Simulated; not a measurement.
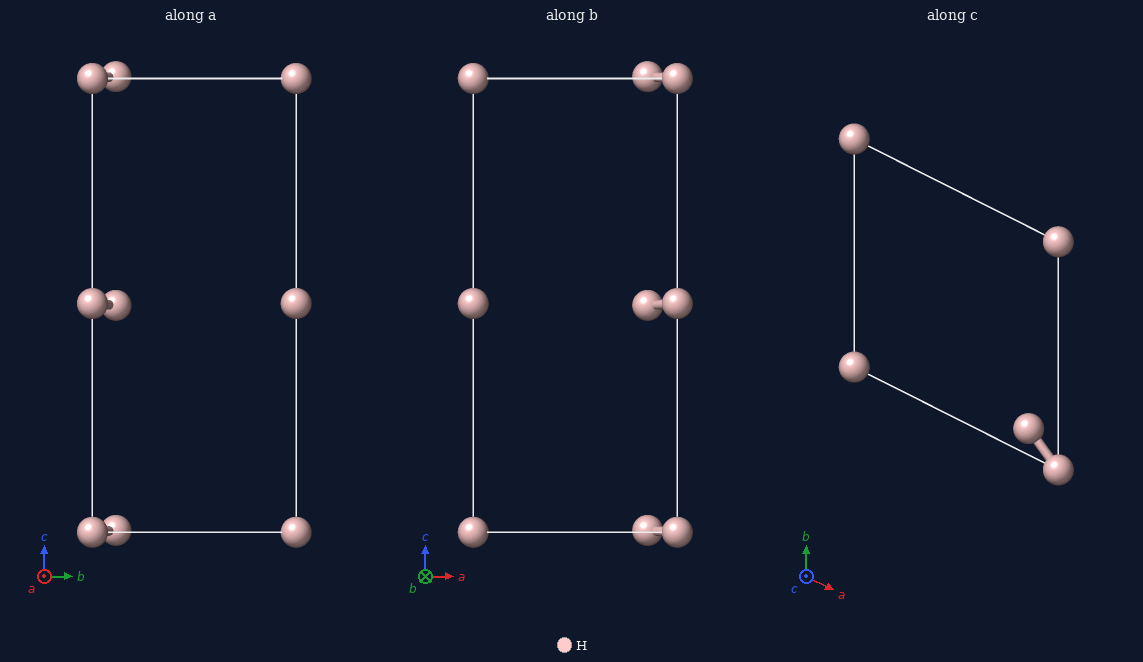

The crystal in a ball-and-stick representation, seen along the a axis, along the b axis and along the c axis. The unit cell is outlined; an atom on or near a face, edge or corner is repeated at each equivalent position.

Lattice: a = 3.076 Å, b = 3.071 Å, c = 6.109 Å, α = 90.00°, β = 90.00°, γ = 116.74°.

The composition is H.

**Describe the environment of the H atoms.**

Each H has one H at about 0.7 Å.

**What is the topology of the bonding, in broad terms?**

The bonds build separate H2 groups.

The initial geometry was a structure listed in the Materials Project. The cell was then strained or its atoms displaced on purpose. The program was used for an electronic-structure calculation on it.

At this level of theory the cell isn't at rest (compressed, at 5 GPa and force components up to 3.1 eV/Å), so its distances can differ from those at equilibrium, the more so the softer the solid.

Cost: the PBEsol single point behind this (4 atoms in its input) needed 1.6 s of wall time on one thread (processor not recorded). The command was `dft run input.yaml --threads 1 --pin off --max-ram 1331MiB --backend cpu --events-out ev --progress --plain --runs-dir out`. The program was a development build.
